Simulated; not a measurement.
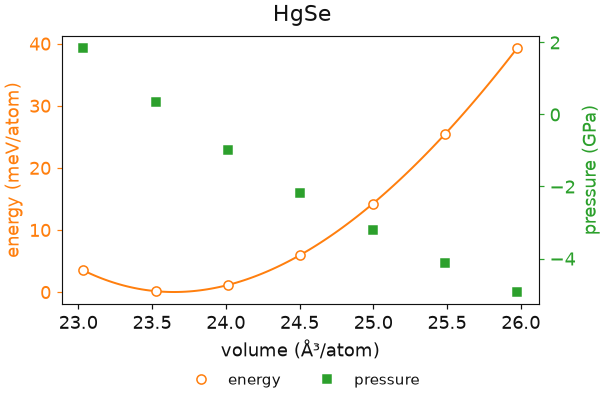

The figure shows the energy and pressure against volume for HgSe, space group Fm-3m (No. 225).

Cell as given: a = 4.108 Å, b = 4.108 Å, c = 4.108 Å, α = 60.00°, β = 60.00°, γ = 60.00°; 2 atoms.

Computed with an electronic-structure code: plane-wave DFT, no spin polarisation; energies at scaled volumes of the given cell, shape and fractions fixed, counted from the fit's minimum, third-order Birch-Murnaghan fit. Level: HSE06.

```
       setting        value
        k mesh        6×6×6
   occupations  Fermi–Dirac
smearing width      0.05 eV
    potentials   built-in PAW
   wave cutoff       420 eV
density cutoff      1680 eV
```

Give the values behind the plot as a table.

```tsv
volume (Å³/atom)	energy (meV/atom)	pressure (GPa)
23.04	3.47	1.84
23.53	0.12	0.34
24.02	1.14	-0.99
24.51	5.99	-2.17
25.00	14.18	-3.21
25.49	25.41	-4.12
25.98	39.26	-4.93
```

Limits of the calculation: spin-orbit coupling left out, heavy elements.

Timing: the HSE06 equation of state behind this (2 atoms in its input) took 2.9 min on 2 threads of AMD EPYC 7R13 (Zen 3). The host was shared with other jobs. The program was a development build.
